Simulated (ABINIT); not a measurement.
**Optical-spectrum calculation, with input and output: InAs (part 2 of 2)**

Continued. System: InAs (2 atoms in the cell). Method: Kohn-Sham DFT of a periodic cell, PBE, PseudoDojo NC SR PBE v0.5 stringent, no spin polarisation (ABINIT 10.8.3); cutoff 1306.15 eV, 6×6×6 k-mesh, fermi-dirac of 0.05 eV. The structure derives from a Materials Project entry.

Geometry of the input (Å; fractional positions):
```
0.0000  2.8773  2.8773
2.8773  0.0000  2.8773
2.8773  2.8773  0.0000
In 0.5000  0.5000  0.5000
As 0.0000  0.0000  0.0000
```

Log, continued:
```
 ------------------------------------------------
 Atom  Sphere_radius  Integrated_density
    1        2.00000         17.82689969
    2        2.00000         20.28891450
================================================================================

 ----iterations are completed or convergence reached----

 Mean square residual over all n,k,spin=   65.452E-10; max=  39.365E-07
 reduced coordinates (array xred) for    2 atoms
       0.500000000000      0.500000000000      0.500000000000
       0.000000000000      0.000000000000      0.000000000000
 rms dE/dt=  4.2940E-31; max dE/dt=  1.0518E-30; dE/dt below (all hartree)
    1       0.000000000000      0.000000000000      0.000000000000
    2       0.000000000000      0.000000000000      0.000000000000

 cartesian coordinates (angstrom) at end:
    1      2.87730400007570     2.87730400007570     2.87730400007570
    2      0.00000000000000     0.00000000000000     0.00000000000000

 cartesian forces (hartree/bohr) at end:
    1      0.00000000000000     0.00000000000000    -0.00000000000000
    2     -0.00000000000000    -0.00000000000000     0.00000000000000
 frms,max,avg= 4.8360921E-32 4.8360921E-32   0.000E+00  0.000E+00  0.000E+00 h/b

 cartesian forces (eV/Angstrom) at end:
    1      0.00000000000000     0.00000000000000    -0.00000000000000
    2     -0.00000000000000    -0.00000000000000     0.00000000000000
 frms,max,avg= 2.4868185E-30 2.4868185E-30   0.000E+00  0.000E+00  0.000E+00 e/A
 length scales=  7.689526795224  7.689526795224  7.689526795224 bohr
              =  4.069122339900  4.069122339900  4.069122339900 angstroms
 Fermi (or HOMO) energy (hartree) =   0.25016   Average Vxc (hartree)=  -0.39224
 Eigenvalues (hartree) for nkpt=  28  k points:
 kpt#   1, nband= 27, wtk=  0.02778, kpt= -0.0833 -0.1667  0.0000 (reduced coord)
  -6.53880   -4.45779   -4.45779   -4.45779   -3.98577   -2.45964   -2.45963   -2.45963
  -1.03976   -1.03975   -1.03958   -1.03957   -1.03957   -0.27605   -0.27525   -0.27472
  -0.27419   -0.27410   -0.18268    0.15252    0.23330    0.23882    0.32305    0.42696
   0.47152    0.49323    0.51048
      occupation numbers for kpt#   1
   2.00000    2.00000    2.00000    2.00000    2.00000    2.00000    2.00000    2.00000
   2.00000    2.00000    2.00000    2.00000    2.00000    2.00000    2.00000    2.00000
   2.00000    2.00000    2.00000    2.00000    1.99979    1.99584    0.00000    0.00000
   0.00000    0.00000    0.00000
 prteigrs : prtvol=0 or 1, do not print more k-points.

--- !EnergyTerms
iteration_state     : {dtset: 1, }
comment             : Components of total free energy in Hartree
kinetic             :  2.03847338482889E+02
hartree             :  1.84369046189589E+02
xc                  : -5.57165562585853E+01
Ewald energy        : -2.52882011607056E+02
psp_core            :  8.01253902921812E+00
local_psp           : -4.98096134008048E+02
non_local_psp       : -9.42359725292340E+01
internal            : -5.04701750701228E+02
'-kT*entropy'       : -4.68490118075116E-04
total_energy        : -5.04702219191346E+02
total_energy_eV     : -1.37336470256195E+04
band_energy         : -7.50762849108974E+01
...

 Cartesian components of stress tensor (hartree/bohr^3)
  sigma(1 1)=  3.19488549E-05  sigma(3 2)=  0.00000000E+00
  sigma(2 2)=  3.19488549E-05  sigma(3 1)=  0.00000000E+00
  sigma(3 3)=  3.19488549E-05  sigma(2 1)=  0.00000000E+00

-Cartesian components of stress tensor (GPa)         [Pressure= -9.3997E-01 GPa]
- sigma(1 1)=  9.39967765E-01  sigma(3 2)=  0.00000000E+00
- sigma(2 2)=  9.39967765E-01  sigma(3 1)=  0.00000000E+00
- sigma(3 3)=  9.39967765E-01  sigma(2 1)=  0.00000000E+00

================================================================================
== DATASET  2 ==================================================================

--- !DatasetInfo
iteration_state: {dtset: 2, }
dimensions: {natom: 2, nkpt: 28, mband: 38, nsppol: 1, nspinor: 1, nspden: 1, mpw: 5121, }
cutoff_energies: {ecut:  48.0, pawecutdg:  -1.0, }
electrons: {nelect:   4.40000000E+01, charge:   0.00000000E+00, occopt:   3.00000000E+00, tsmear:   1.83746611E-03, }
meta: {optdriver: 0, ionmov: 0, optcell: 0, iscf: -3, paral_kgb: 0, }
...

 mkfilename : getden/=0, take file _DEN from output of DATASET   1.

 Exchange-correlation functional for the present dataset will be:
  GGA: Perdew-Burke-Ernzerhof functional - ixc=11
  J.P.Perdew, K.Burke, M.Ernzerhof, PRL 77, 3865 (1996)

 Real(R)+Recip(G) space primitive vectors, cartesian coordinates (Bohr,Bohr^-1):
 R(1)=  0.0000000  5.4373165  5.4373165  G(1)= -0.0919571  0.0919571  0.0919571
 R(2)=  5.4373165  0.0000000  5.4373165  G(2)=  0.0919571 -0.0919571  0.0919571
 R(3)=  5.4373165  5.4373165  0.0000000  G(3)=  0.0919571  0.0919571 -0.0919571
 Unit cell volume ucvol=  3.2150212E+02 bohr^3
 Angles (23,13,12)=  6.00000000E+01  6.00000000E+01  6.00000000E+01 degrees

 getcut: wavevector=  0.0000  0.0000  0.0000  ngfft=  48  48  48
         ecut(hartree)=     48.000   => boxcut(ratio)=   2.00150
--------------------------------------------------------------------------------

================================================================================

--- !BeginCycle
iteration_state: {dtset: 2, }
solver: {iscf: -3, nstep: 120, nline: 4, wfoptalg: 0, }
tolerances: {tolwfr: 1.00E-12, }
...

     iter   Etot(hartree)      deltaE(h)  residm     vres2
 Non-SCF case, kpt    1 ( -0.08333 -0.16667  0.00000), residuals and eigenvalues=
  5.30E-13  4.94E-13  9.85E-13  7.19E-13  6.93E-13  8.62E-13  6.05E-13  3.97E-13
  2.86E-13  9.91E-13  8.16E-13  6.79E-13  5.05E-13  2.80E-13  6.73E-13  4.03E-13
  3.91E-13  1.80E-13  3.01E-13  4.34E-13  4.45E-13  2.77E-13  6.92E-13  3.98E-13
  8.98E-14  4.15E-13  2.27E-13  1.32E-13  3.99E-13  5.26E-13  1.70E-13  2.14E-13
  5.73E-13  9.85E-13  9.03E-13  2.96E-10  2.44E-09  3.56E-07
 -6.5388E+00 -4.4578E+00 -4.4578E+00 -4.4578E+00 -3.9858E+00 -2.4596E+00
 -2.4596E+00 -2.4596E+00 -1.0398E+00 -1.0398E+00 -1.0396E+00 -1.0396E+00
 -1.0396E+00 -2.7605E-01 -2.7525E-01 -2.7472E-01 -2.7419E-01 -2.7410E-01
 -1.8268E-01  1.5252E-01  2.3330E-01  2.3882E-01  3.2305E-01  4.2696E-01
  4.7152E-01  4.9323E-01  5.1048E-01  5.6507E-01  5.7042E-01  6.5654E-01
  6.6355E-01  7.0367E-01  7.9881E-01  1.0209E+00  1.0336E+00  1.1069E+00
  1.1174E+00  1.1420E+00
 prteigrs : prtvol=0 or 1, do not print more k-points.

--- !ResultsGS
iteration_state: {dtset: 2, }
comment   : Summary of ground state results
lattice_vectors:
- [  0.0000000,   5.4373165,   5.4373165, ]
- [  5.4373165,   0.0000000,   5.4373165, ]
- [  5.4373165,   5.4373165,   0.0000000, ]
lattice_lengths: [   7.68953,    7.68953,    7.68953, ]
lattice_angles: [ 60.000,  60.000,  60.000, ] # degrees, (23, 13, 12)
lattice_volume:   3.2150212E+02
convergence: {deltae:  0.000E+00, res2:  0.000E+00, residm:  9.968E-13, diffor:  0.000E+00, }
etotal    :  -5.04702219E+02
entropy   :   0.00000000E+00
fermie    :   2.50158533E-01
cartesian_stress_tensor: null
pressure_GPa: null
xred      :
- [  5.0000E-01,   5.0000E-01,   5.0000E-01, In]
- [  0.0000E+00,   0.0000E+00,   0.0000E+00, As]
cartesian_forces: null
force_length_stats: {min: null, max: null, mean: null, }
...

 Integrated electronic density in atomic spheres:
 ------------------------------------------------
 Atom  Sphere_radius  Integrated_density
    1        2.00000         17.82689969
    2        2.00000         20.28891451
================================================================================

 ----iterations are completed or convergence reached----

 Mean square residual over all n,k,spin=   46.826E-14; max=  99.675E-14
 reduced coordinates (array xred) for    2 atoms
       0.500000000000      0.500000000000      0.500000000000
       0.000000000000      0.000000000000      0.000000000000

 cartesian coordinates (angstrom) at end:
    1      2.87730400007570     2.87730400007570     2.87730400007570
    2      0.00000000000000     0.00000000000000     0.00000000000000
 length scales=  7.689526795224  7.689526795224  7.689526795224 bohr
              =  4.069122339900  4.069122339900  4.069122339900 angstroms
 Eigenvalues (hartree) for nkpt=  28  k points:
 kpt#   1, nband= 38, wtk=  0.02778, kpt= -0.0833 -0.1667  0.0000 (reduced coord)
  -6.53880   -4.45779   -4.45779   -4.45779   -3.98577   -2.45964   -2.45963   -2.45963
  -1.03976   -1.03975   -1.03958   -1.03957   -1.03957   -0.27605   -0.27525   -0.27472
  -0.27419   -0.27410   -0.18268    0.15252    0.23330    0.23882    0.32305    0.42696
   0.47152    0.49323    0.51048    0.56507    0.57042    0.65654    0.66355    0.70367
   0.79881    1.02086    1.03359    1.10687    1.11742    1.14197
      occupation numbers for kpt#   1
   2.00000    2.00000    2.00000    2.00000    2.00000    2.00000    2.00000    2.00000
   2.00000    2.00000    2.00000    2.00000    2.00000    2.00000    2.00000    2.00000
   2.00000    2.00000    2.00000    2.00000    1.99979    1.99584    0.00000    0.00000
   0.00000    0.00000    0.00000    0.00000    0.00000    0.00000    0.00000    0.00000
   0.00000    0.00000    0.00000    0.00000    0.00000    0.00000
 prteigrs : prtvol=0 or 1, do not print more k-points.

--- !EnergyTerms
iteration_state     : {dtset: 2, }
comment             : Components of total free energy in Hartree
kinetic             :  2.03847338951678E+02
hartree             :  1.84369046189589E+02
xc                  : -5.57165562585853E+01
Ewald energy        : -2.52882011607056E+02
psp_core            :  8.01253902921812E+00
local_psp           : -4.98096134008048E+02
non_local_psp       : -9.42359728124895E+01
internal            : -5.04701750515693E+02
'-kT*entropy'       : -4.68490123349138E-04
total_energy        : -5.04702219005817E+02
...

--- !EnergyTermsDC
iteration_state     : {dtset: 2, }
comment             : '"Double-counting" decomposition of free energy'
band_energy         : -7.50762848782089E+01
Ewald energy        : -2.52882011607056E+02
psp_core            :  8.01253902921812E+00
xc_dc               : -1.84755993953102E+02
internal            : -5.04701751409148E+02
'-kT*entropy'       : -4.68490123349138E-04
total_energy_dc     : -5.04702219899272E+02
...

================================================================================
== DATASET  3 ==================================================================

--- !DatasetInfo
iteration_state: {dtset: 3, }
dimensions: {natom: 2, nkpt: 28, mband: 34, nsppol: 1, nspinor: 1, nspden: 1, mpw: 5121, }
cutoff_energies: {ecut:  48.0, pawecutdg:  -1.0, }
electrons: {nelect:   4.40000000E+01, charge:   0.00000000E+00, occopt:   3.00000000E+00, tsmear:   1.83746611E-03, }
meta: {optdriver: 8, wfk_task: 7, }
...

 mkfilename : getwfk/=0, take file _WFK from output of DATASET   2.

 Exchange-correlation functional for the present dataset will be:
  GGA: Perdew-Burke-Ernzerhof functional - ixc=11
  J.P.Perdew, K.Burke, M.Ernzerhof, PRL 77, 3865 (1996)

--------------------------------------------------------------------------------

 Computation of velocity matrix elements (DDK)

 Parameters extracted from the Abinit header:
    ecut:     48.0
    nkpt:    864
    mband:   38
    nsppol:  1
    nspinor: 1
    useylm:  0
    inclvkb: 2
    bmin: 1, bmax: 38
    Computing diagonal and off-diagonal matrix elements
    Between band index bmin: 1, bmax: 38

== END DATASET(S) ==============================================================
================================================================================

 -outvars: echo values of variables after computation  --------
            acell      7.6895267952E+00  7.6895267952E+00  7.6895267952E+00 Bohr
           etotal1    -5.0470221919E+02
           etotal2    -5.0470221919E+02
           etotal3     0.0000000000E+00
            fcart1     4.8360920885E-32  4.8360920885E-32 -4.8360920885E-32
                      -4.8360920885E-32 -4.8360920885E-32  4.8360920885E-32
            fcart3     0.0000000000E+00  0.0000000000E+00  0.0000000000E+00
                       0.0000000000E+00  0.0000000000E+00  0.0000000000E+00
            rprim      0.0000000000E+00  7.0710678120E-01  7.0710678120E-01
                       7.0710678120E-01  0.0000000000E+00  7.0710678120E-01
                       7.0710678120E-01  7.0710678120E-01  0.0000000000E+00
           strten1     3.1948854945E-05  3.1948854945E-05  3.1948854945E-05
                       0.0000000000E+00  0.0000000000E+00  0.0000000000E+00
           strten3     0.0000000000E+00  0.0000000000E+00  0.0000000000E+00
                       0.0000000000E+00  0.0000000000E+00  0.0000000000E+00
           xangst      2.8773040001E+00  2.8773040001E+00  2.8773040001E+00
                       0.0000000000E+00  0.0000000000E+00  0.0000000000E+00
             xred      5.0000000000E-01  5.0000000000E-01  5.0000000000E-01
                       0.0000000000E+00  0.0000000000E+00  0.0000000000E+00
 Calculation completed.
```

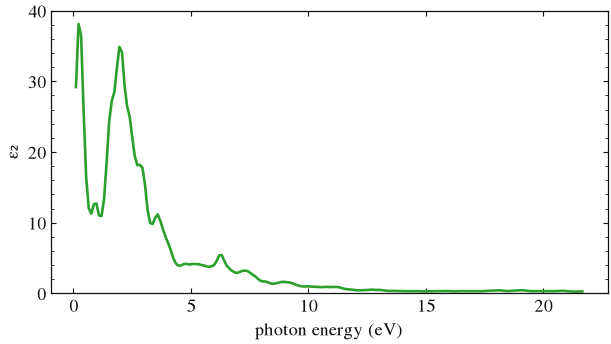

**Figure 1.** Imaginary part of the dielectric function (first component that the program prints). The highest peak, 38.1, lies at 0.22 eV.

Summary:

```json
{"quantity": "outcome", "value": "converged"}
{"quantity": "space group (tolerance 0.01 Å)", "value": "Fm-3m (225)"}
{"quantity": "electrons treated", "value": "44"}
{"quantity": "free energy", "value": "−13733.6470 eV"}
{"quantity": "Fermi energy of the self-consistent step", "value": "6.807 eV"}
{"quantity": "pressure", "value": "−0.94 GPa"}
{"quantity": "largest force (length of the vector)", "value": "under 0.001 eV/Å"}
{"quantity": "wall time", "value": "8.4 min"}
{"quantity": "peak memory", "value": "2.8 GiB"}
```

Remarks:

Points of doubt noted for this run: no intraband term.

Hardware: one thread of Arm Neoverse V1. The host was shared with other jobs.
